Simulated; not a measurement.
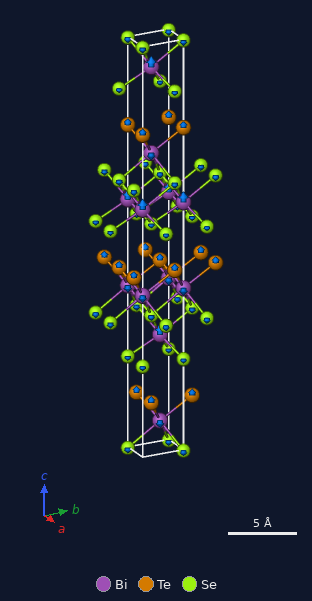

A symmetric starting cell of Bi$_{2}$TeSe$_{2}$. The blue arrows show how the atoms are displaced (without the part that the change of the cell carries along), magnified 5 times. Besides, the cell is strained by +10.9 % along c and +1.9 % across it (volume +15.1 %). The picture is a ball-and-stick view of the conventional cell (3 times the calculation's cell), seen slightly off an axis. Lengths and directions refer to the drawn axes.

The calculation used an electronic-structure code, DFT PBEsol, scalar-relativistic, plane waves, PAW. Settings: plane-wave cutoff 420 eV; k-point mesh 12 × 12 × 12; occupations gaussian; smearing width 0.05 eV; no spin polarisation.

How are the atoms displaced, and what does the calculation give?

Answer. Atoms are displaced by up to 0.17 Å (root mean square over those that move 0.11 Å) relative to the cell: Te 0.10 Å along +c. No relaxation follows. The starting cell wasn't computed here and needn't be at equilibrium, so the pressure needn't be due to the change alone. Some distances before and after: Bi–Te 3.034 → 3.322 Å, Bi–Se 2.879 → 3.144 Å, Bi–Se 3.115 → 3.267 Å, Bi–Se 3.086 → 3.094 Å. The space group stays R3m (No. 160). The pressure is −7.3 GPa (not all of it need come from the change, since the unchanged cell can be under pressure at this level too). The principal stresses (compression positive) are −10.6 GPa along c and −5.7 GPa across it. The largest force is 2.1 eV/Å, on the Te atom, along −c. The forces mostly point back along the displacements (cosine −0.89).

Run time: the PBEsol single point behind this (5 atoms in its input) needed 2.8 min of wall time on one thread (processor not recorded). The program was a development build.
